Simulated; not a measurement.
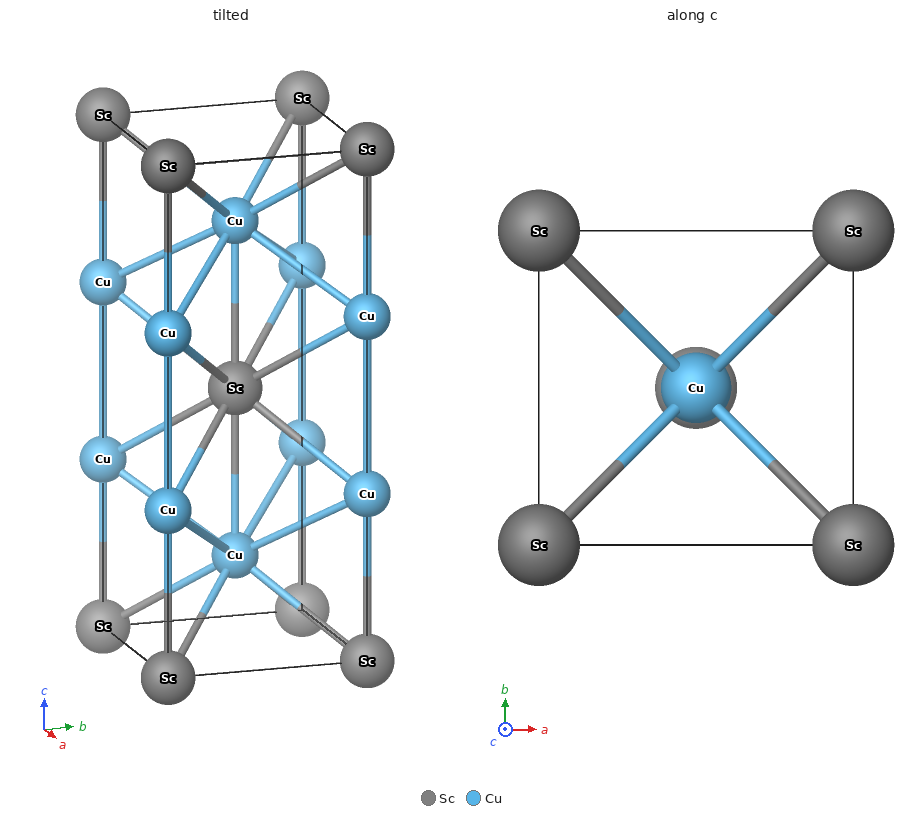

The structure above is drawn in ball-and-stick style and viewed slightly off an axis and along the c axis. Thin lines show the conventional unit cell, with boundary atoms drawn in all their periodic places.

ScCu2, space group I4/mmm (No. 139), a = 3.309 Å, b = 3.309 Å, c = 8.367 Å, α = 90.00°, β = 90.00°, γ = 90.00°. It goes back to a structure listed in the Materials Project. Earlier steps of the study may have refined or changed the cell and positions. It was run through an electronic-structure code as a DFT input.

This one geometry was computed with an electronic-structure code (DFT, plane waves, PAW) at three levels of theory: r2SCAN, PBEsol and PBE.

Q: Which level gives the highest pressure at this volume, and what does that say about its equilibrium volume?

A: Highest: PBE (0.0 GPa), which points to the largest equilibrium volume. Lowest, with the smallest volume: PBEsol (-5.2 GPa). Levels within 0.5 GPa of each other can't be told apart.

Q: How does the band gap change with the level of theory?

A: All levels give a metal.

Q: Collect the results in a table.

A:
| level | cutoff (eV) | k-mesh of the run's cell | gap (eV) | pressure (GPa) |
| --- | --- | --- | --- | --- |
| r2SCAN | 500 | 20×20×20 | metal | -3.0 |
| PBEsol | 420 | 20×20×20 | metal | -5.2 |
| PBE | 420 | 20×20×20 | metal | 0.0 |

Gaps are taken on the k-mesh, the band path or extra points of each run.

Wall time of the runs with 3 atoms in the input: PBEsol single point, 76 s; PBE single point, 82 s; r2SCAN single point, 2.4 min. They ran on one thread of Intel Xeon Platinum 8488C (Sapphire Rapids). The times give a sense of scale, and aren't a controlled comparison. The hosts were shared with other jobs. The program was a development build.
